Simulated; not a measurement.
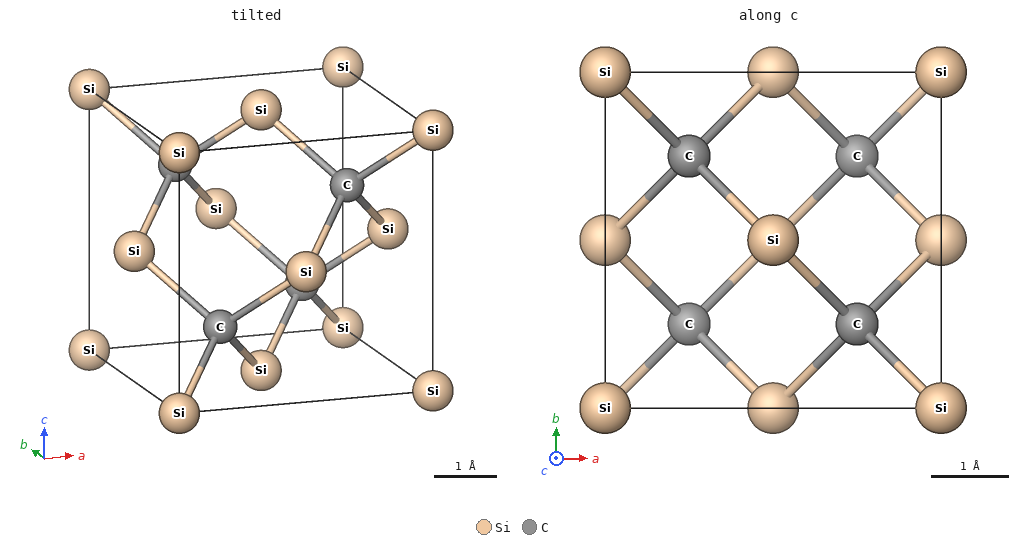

This ball-and-stick model is shown slightly off an axis and along the c axis. The conventional unit cell is outlined; an atom on or near a face, edge or corner is repeated at each equivalent position.

Description:

The structure is one of SiC. It is face-centred cubic, space group F-43m (No. 216). The structure is of the kind named zinc blende (sphalerite type). In the cell are 4 Si, 4 C, which makes 4 formula units. The Si atoms are each bonded to four C in a tetrahedral arrangement at about 1.9 Å. Around each C lie four Si in a tetrahedral arrangement at about 1.9 Å. The bonds build a three-dimensional framework.

The structure was taken from a structure as deposited in the Crystallography Open Database. The geometry was optimised with the program, DFT PBE, scalar-relativistic, plane waves, PAW.

The PBE cell relaxation behind this (16 atoms in its input) took 3.3 min on 2 threads of Intel Xeon Platinum 8488C (Sapphire Rapids), with a peak memory of 1 GiB. The host was shared, and the program was a development build.
